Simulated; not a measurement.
# EuNiGe3 (I4mm): a series of runs

Aim: see how the results for EuNiGe3 move with the level of theory and the settings. Levels: revPBE+D4, BLYP+D3(BJ), BLYP+D4, PBE. Tasks: relaxation of cell and atoms, single point.

All numbers are computed with an electronic-structure code; they aren't measurements. Logs are shortened: lines on timing, memory, paths and dates and some standing lists are left out, and cuts for length are marked.

### 1 The structure

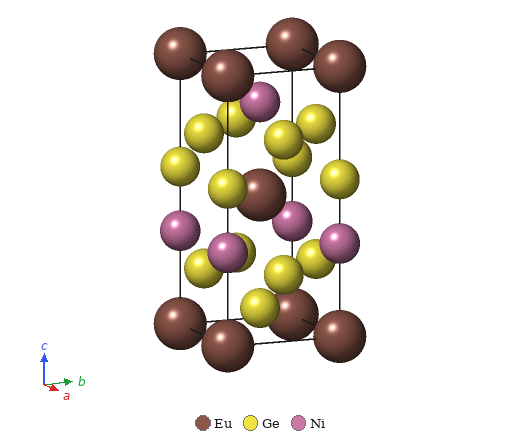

The structure, seen slightly off an axis (europium brown, germanium yellow, nickel pink).

The cell is a database's computed one.

### 2 Relaxation of cell and atoms, revPBE+D4, collinear spin, ferromagnetic start

The input, input.yaml:

```yaml
crystal:
  lattice:
    - [-2.16576158, 2.16576158, 4.90647987]
    - [2.16576158, -2.16576158, 4.90647987]
    - [2.16576158, 2.16576158, -4.90647987]
  atoms:
    - { symbol: Eu, position: [0.00163299, 0.00163299, 0.0], spin: 7.0 }
    - { symbol: Ge, position: [0.58318451, 0.58318451, 0.0] }
    - { symbol: Ge, position: [0.74737291, 0.24737291, 0.5] }
    - { symbol: Ge, position: [0.24737291, 0.74737291, 0.5] }
    - { symbol: Ni, position: [0.34593768, 0.34593768, 0.0], spin: 1.0 }
hamiltonian:
  xc: revpbe
  pseudopotentials: { kind: paw }
  dispersion: d4
magnetization:
  spin_polarized: true
kpoints:
  mp_grid: { grid: [9, 9, 9] }
scf:
  occupations: { method: fermi_dirac, width: 0.05 }
output:
  forces: true
  stress: true
  write_density: true
  write_potential: true
  elf: true
  volumetric_format: npy
relax:
  f_tol: 0.01
  max_steps: 40
  cell: { stress_tol: 0.05 }
```

Potentials or basis: built-in PAW.

The run is started by

```
dft run input.yaml --threads 2 --pin off --max-ram 5632MiB --backend cpu --events-out ev --progress --plain --runs-dir out
```

What it wrote:

```text
Warning: RAYON_NUM_THREADS=2 ignored (pool sized by the plan → 2); use --threads N
Engine: dft, x86_64-unknown-linux-gnu
Pseudopotentials: kind: paw
Pseudopotential: Eu, paw, valence charge 17, recommended cutoff 420 eV (normal), Eu.paw
Pseudopotential: Ge, paw, valence charge 14, recommended cutoff 420 eV (normal), Ge.paw
Pseudopotential: Ni, paw, valence charge 18, recommended cutoff 420 eV (normal), Ni.paw
Functional definition: revPBE
  parameter kappa = 1.245
  parameter beta = 0.06672455060314922
  exchange = pbe_x(kappa = kappa, mu = beta*pi^2/3)
  correlation = pbe_c(beta = beta)
Crystal: 5 atoms, lattice volume = 92.056 Å³
Basis set: ecut = 420 eV, 1761 PW (Γ), exchange–correlation on 80×80×80 points (8 copies of the dense FFT grid, shifted against one another)
Bands: 51, of which v1, the nominal top of the filled ones, is band 39 counted from 1 (38 counted from 0)
Symmetry: 8 space group operations
Space group: I4mm (ITA 107), of the structure as read, at distance tolerance 4.5e-5 Å
Magnetic group: BNS 107.227 (UNI 887), of the structure as read, at distance tolerance 4.5e-5 Å
k-points: 75 of 729 (time reversal used)
Non-local potential: Eu, projectors of the file, l = 0: 3, l = 1: 2, l = 2: 2, l = 3: 3
Non-local potential: Ge, projectors of the file, l = 0: 2, l = 1: 2, l = 2: 3, l = 3: 1
Non-local potential: Ni, projectors of the file, l = 0: 3, l = 1: 2, l = 2: 3, l = 3: 1
PAW form: soft (Blöchl's): semilocal exchange-correlation on the pseudo side does not see the compensation charge
PAW frozen core: Eu, regenerated for the run's functional, and the local potential with it (the file was generated under x = pbe(κ = 0.804, μ = 0.2195149727645171), c = pbe(β = 0.06672455060314922))
PAW frozen core: Ge, regenerated for the run's functional, and the local potential with it (the file was generated under x = pbe(κ = 0.804, μ = 0.2195149727645171), c = pbe(β = 0.06672455060314922))
PAW frozen core: Ni, regenerated for the run's functional, and the local potential with it (the file was generated under x = pbe(κ = 0.804, μ = 0.2195149727645171), c = pbe(β = 0.06672455060314922))
PAW one-centre angular grid: Eu, 590 points (default); XC on 64 Gauss nodes
PAW one-centre angular grid: Ge, 590 points (default); XC on 64 Gauss nodes
PAW one-centre angular grid: Ni, 590 points (default); XC on 64 Gauss nodes
Initial density: superposition of atomic densities (chi_scale 0.1, normalization cell)
Starting moments: Σ|m| = 8 μB on 2 of 5 sites
Initial wavefunctions: pseudopotential atomic-orbital guess
[... 107 lines left out ...]
Entropy (-TS):   -0.022172 eV (-4.434 meV/atom)
Fermi energy:    13.690543 eV
--- Per-component energies (eV) ---
  E_band       = -570.071074
  E_kinetic    = 977.750657
  E_local      = -12510.728110  (includes V_loc(G=0)·N_el)
  E_nonlocal   = 2351.587144
  E_hartree    = 5398.766602
  E_xc         = -495.101317
  E_vxc        = -513.540190  (∫ρ·V_xc dr)
  E_paw        = -14093.878590  (= ΣΔE_a)
  E_vpaw       = -1672.675364  (= ΣTr[D̂ρ^β])
  E_aug_tail   = 0.001668  (compensation charges beyond the density's cutoff)
  E_ewald      = -9145.044620
  E_disp       = -2.954458  (pairwise vdW)
  E_core_change = -0.514329  (= ΣΔE_core)
  E_smearing   = -0.022172  (= −TS)
  E_closure    = 0.000000  (closes the sum)
  Σ components = -27520.137524   (vs F -27520.137524, Δ=0.00e0)
--- Forces (eV/Å), atoms counted from 1 ---
  atom   1  Eu     0.00000000     0.00000000     0.00044559
  atom   2  Ge     0.00000000     0.00000000    -0.00059910
  atom   3  Ge     0.00000000     0.00000000     0.00010596
  atom   4  Ge    -0.00000000    -0.00000000     0.00010596
  atom   5  Ni     0.00000000     0.00000000    -0.00005837
  max |Σ_I F_I| component: 4.71e-8 eV/Å
--- Stress (GPa, compression-positive) ---
        0.004342       0.000000      -0.000000
        0.000000       0.004342      -0.000000
       -0.000000      -0.000000       0.008712
  P = ⅓ Tr σ = 0.0058 GPa (0.058 kbar)
--- Band table (eV; the first three rows and the last of 150) ---
  k-point 0 ↑: bands = ["-89.9000", "-50.2658", "-50.2658", "-50.2221", "-27.5932", "-10.9776", "-10.9719", "-10.9483", "-10.9483", "-10.9165", "-10.8667", "-10.8572", "-10.8375", "-10.8357", "-10.8357", "-10.8246", "-10.7884", "-10.7732", "-10.7658", "-10.7658", "-6.3992", "-6.3110", "-6.3110", "1.3283", "6.6029", "7.3666", "9.4077", "9.4077", "9.6348", "11.0736", "11.4458", "11.4651", "12.0657", "12.0657", "12.9598", "12.9598", "13.2963", "13.2963", "13.2999", "13.3506", "13.3711", "13.7962", "14.2692", "14.2692", "14.8083", "16.6692", "17.6675", "18.2051", "18.2051", "18.5945", "18.8984"]
  k-point 1 ↑: bands = ["-89.9000", "-50.2658", "-50.2658", "-50.2221", "-27.5924", "-10.9767", "-10.9645", "-10.9481", "-10.9439", "-10.9204", "-10.8635", "-10.8544", "-10.8455", "-10.8452", "-10.8343", "-10.8192", "-10.7904", "-10.7754", "-10.7671", "-10.7651", "-6.3960", "-6.3268", "-6.3230", "1.5362", "6.5887", "6.7534", "8.9953", "9.8263", "10.0632", "11.3419", "11.3779", "11.4318", "12.1416", "12.1732", "12.4606", "12.8146", "13.2903", "13.2937", "13.3096", "13.3177", "13.3688", "13.5245", "13.5669", "15.1506", "15.2202", "16.7720", "17.1162", "18.1477", "18.3423", "18.8768", "18.9888"]
  k-point 2 ↑: bands = ["-89.9000", "-50.2658", "-50.2658", "-50.2221", "-27.5906", "-10.9737", "-10.9481", "-10.9452", "-10.9347", "-10.9303", "-10.8680", "-10.8610", "-10.8540", "-10.8449", "-10.8311", "-10.8140", "-10.7944", "-10.7788", "-10.7709", "-10.7647", "-6.3892", "-6.3623", "-6.3537", "2.1289", "5.8532", "6.4074", "8.7193", "10.1393", "10.2346", "10.9903", "11.3294", "11.6332", "11.7275", "11.8919", "12.2162", "13.1553", "13.2770", "13.2803", "13.2946", "13.3107", "13.3526", "13.3682", "14.1774", "15.1132", "15.8820", "16.6765", "17.4718", "18.0377", "18.2499", "18.7390", "19.3010"]
  k-point 74 ↓: bands = ["-89.9163", "-50.2752", "-50.2752", "-50.2523", "-24.5408", "-10.9803", "-10.9721", "-10.9536", "-10.9522", "-10.9213", "-10.8681", "-10.8625", "-10.8457", "-10.8435", "-10.8399", "-10.8236", "-10.7921", "-10.7772", "-10.7678", "-10.7668", "-4.2636", "-4.0948", "-4.0672", "2.1913", "5.0297", "6.8308", "9.7245", "9.8286", "10.3941", "11.3037", "11.3340", "11.5171", "11.9732", "13.7904", "14.2984", "14.8301", "15.2876", "15.9404", "16.1828", "16.2903", "16.3833", "17.2045", "17.2692", "17.5338", "17.7504", "17.9797", "18.0270", "18.1475", "18.1624", "18.6033", "18.9076"]
--- Relaxed structure (4 steps of the walk, 4 accepted, 1 SCFs on fresh bases) ---
  F+E_penalty+E_count = -27520.13752424 eV   max|allowed force component| = 5.991e-4 eV/Å   (the final SCF, on the basis selected at the relaxed cell)
  cell:  # Å, volume = 90.9988 Å³
    - [-2.154103628479755, 2.154103628479755, 4.9027797515036875]
    - [2.154103628479755, -2.154103628479755, 4.9027797515036875]
    - [2.154103628479755, 2.154103628479755, -4.9027797515036875]
  atoms:
    - { symbol: Eu, position: [0.0020926656166260576, 0.0020926656166260576, -1.1306381385609138e-35] }
    - { symbol: Ge, position: [0.5823740600383628, 0.5823740600383628, 8.389975060319166e-34] }
    - { symbol: Ge, position: [0.7470749760459198, 0.24707497604591977, 0.5] }
    - { symbol: Ge, position: [0.24707497604591977, 0.7470749760459198, 0.5] }
    - { symbol: Ni, position: [0.3468843222531716, 0.3468843222531716, -7.402256645416867e-34] }
```

rho_z.tsv:

```text
# z_ang	rho[e/angstrom^3]	rho_spin[e/angstrom^3]
# format = dft-planar-average/11
# lattice	-2.154103628	2.154103628	4.902779752
# lattice	2.154103628	-2.154103628	4.902779752
# lattice	2.154103628	2.154103628	-4.902779752
# sites	5
# site	63	-0.000000000	0.000000000	0.020519757
# site	32	0.000000000	-0.000000000	5.710503499
# site	32	-0.000000000	2.154103628	2.422708379
# site	32	2.154103628	-0.000000000	2.422708379
# site	28	-0.000000000	-0.000000000	3.401394863
0.000000	1.986053e0	2.996746e-1
0.144303	1.907638e0	2.894321e-1
0.288607	1.697942e0	2.607861e-1
0.432910	1.418474e0	2.193314e-1
0.577214	1.134213e0	1.724617e-1
0.721517	8.883878e-1	1.272439e-1
[... 32 lines left out ...]
5.483531	1.697942e0	2.607861e-1
5.627834	1.907638e0	2.894321e-1
```

v_z.tsv:

```text
# z_ang	v_es[eV]	v_tot_up[eV]	v_tot_dn[eV]
# format = dft-planar-average/11
# xc	revpbe
# density_cutoff_ev	1680
# datasets	Eu=:simpson_from_first_knot:soft:shift=260518	Ge=:simpson_from_first_knot:soft:shift=525499	Ni=:simpson_from_first_knot:soft:shift=495131
# lattice	-2.154103628	2.154103628	4.902779752
# lattice	2.154103628	-2.154103628	4.902779752
# lattice	2.154103628	2.154103628	-4.902779752
# sites	5
# site	63	-0.000000000	0.000000000	0.020519757
# site	32	0.000000000	-0.000000000	5.710503499
# site	32	-0.000000000	2.154103628	2.422708379
# site	32	2.154103628	-0.000000000	2.422708379
# site	28	-0.000000000	-0.000000000	3.401394863
0.000000	2.004101e0	-1.021058e1	-9.989782e0
0.144303	2.113056e0	-1.007948e1	-9.859265e0
0.288607	2.433676e0	-9.693479e0	-9.475170e0
0.432910	2.947085e0	-9.073749e0	-8.858755e0
0.577214	3.622989e0	-8.252914e0	-8.042241e0
0.721517	4.420914e0	-7.274521e0	-7.068795e0
[... 32 lines left out ...]
5.483531	2.433676e0	-9.693479e0	-9.475170e0
5.627834	2.113056e0	-1.007948e1	-9.859265e0
```

It took 2.3 min on 2 threads of Intel Xeon 6975P-C (Granite Rapids), shared host; peak memory 0.83 GiB.

Results:

| Item | Value |
| --- | --- |
| Free energy | -27520.1375 eV |
| Relaxed volume | 18.20 Å³/atom |
| Relaxed cell | a = 5.772 Å, b = 5.772 Å, c = 5.772 Å, α = 136.18°, β = 136.18°, γ = 63.71° |
| Space group after relaxing | I4mm (No. 107) |
| Energy gained by relaxing | 0.8 meV/atom |
| Ionic steps | 5 |
| Pressure after relaxing | 0.0 GPa |
| Band gap on the k mesh | none (metal or under the smearing width) |
| Net moment | 6.76 μB per cell |
| Absolute moment | 6.97 μB per cell |
| Site moments | Eu +6.68; Ge -0.01; Ni -0.02 μB |

Step by step:
```tsv
step	energy change (eV)	largest force (eV/Å)	volume (Å³)
1	0.0000	0.0911	92.06
2	-0.0039	0.0850	91.10
3	-0.0044	0.0121	90.97
4	-0.0044	0.0006	91.00
5	-0.0040	0.0006	91.00
```

Final structure:
```xyz
5
Lattice="-2.1541 2.1541 4.9028 2.1541 -2.1541 4.9028 2.1541 2.1541 -4.9028" Properties=species:S:1:pos:R:3 pbc="T T T"
Eu    0.0000    0.0000    0.0205
Ge    0.0000    0.0000    5.7105
Ge    0.0000    2.1541    2.4227
Ge    2.1541    0.0000    2.4227
Ni    0.0000    0.0000    3.4014
```

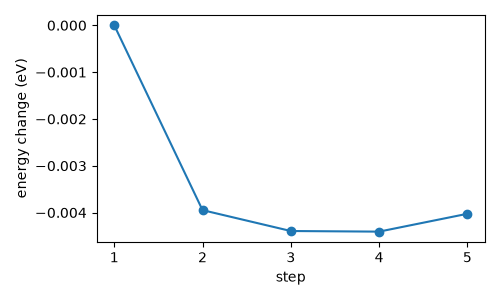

Energy along the run.

The maps below are laid out on the conventional cell.

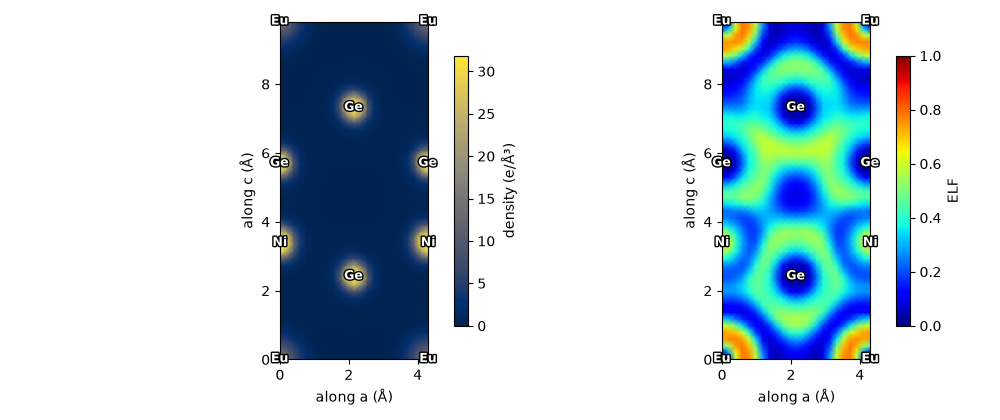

Density (left) and ELF (right) in the ac plane at y = 0.000 (fractional), which holds Eu and Ge and Ni. Only atoms in the plane are labelled; the density scale stops at 31.84 e/Å³. Both are smooth pseudo-fields of the valence electrons: close to the nuclei they are not physical.

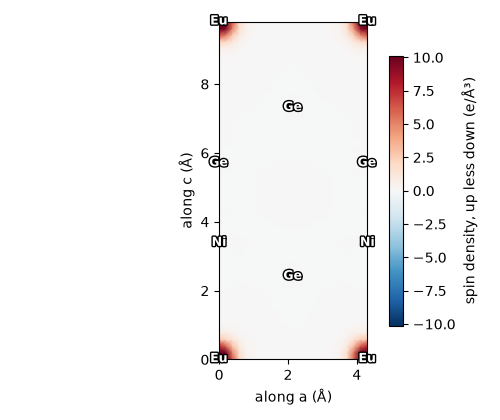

Spin density in the ac plane at y = 0.000 (fractional), which holds Eu and Ge and Ni.

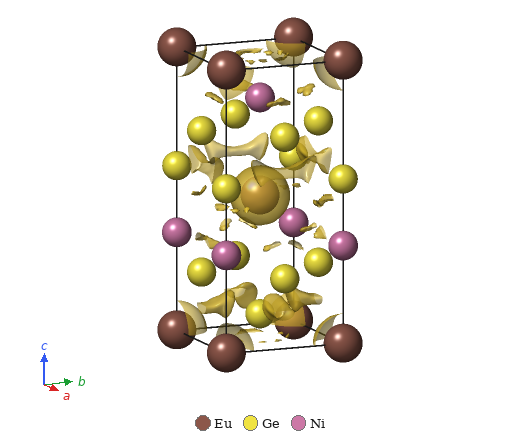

Surface of ELF = 0.53, just under the lower of the main maxima, in one cell; it is cut at the cell's faces.

ELF peaks at 0.59 beside Ge, off the lines to its neighbours, 1.3 Å from Ge; 0.59 between the atoms, 1.4 Å from Ge; 0.47 on the Ge–Ni line, 1.0 Å from Ge.

Caveat: the plane-wave basis is chosen anew once the cell has moved, so the energies of steps on either side of that aren't comparable; spin-orbit coupling is left out, which moves the levels of the heavy elements; without U or exact exchange the place of the open f shell is unreliable, which can spoil levels, moments and volumes.

(Continued in part 2 of 2.)
